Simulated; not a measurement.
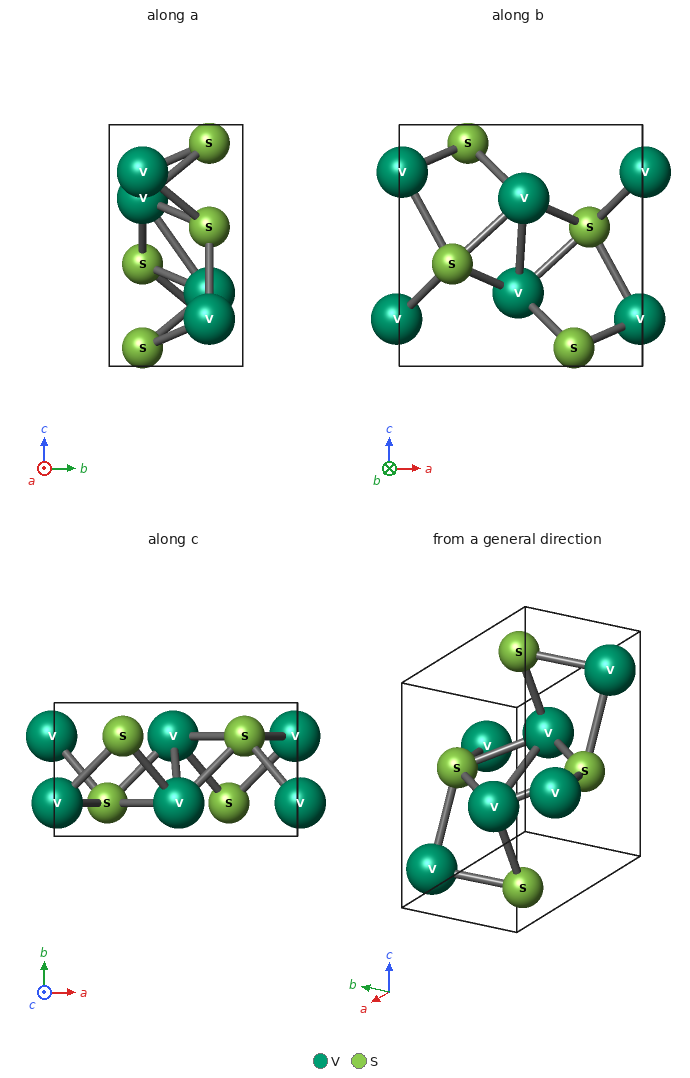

The image is a ball-and-stick drawing of a crystal, viewed along the a axis, along the b axis, along the c axis and from a general direction. Lines trace the edges of the conventional unit cell.

Edges and angles: a = 5.84 Å, b = 3.21 Å, c = 5.80 Å, α = 90.00°, β = 90.00°, γ = 90.00°.

Question: What is the chemical formula?

Answer: VS. The cell holds 4 V, 4 S, counting shared atoms by their share.

Question: Give the space group.

Answer: Pnma (No. 62), with V on 4c and S on 4c.

Source of the structure: a structure as deposited in the Crystallography Open Database. Relaxation method: DFT PBE, scalar-relativistic, plane waves, PAW.

Timing: a run of the PBE cell relaxation behind this took 3.2 min (wall time) on one thread of Intel Xeon 6975P-C (Granite Rapids). Shared host; development build.
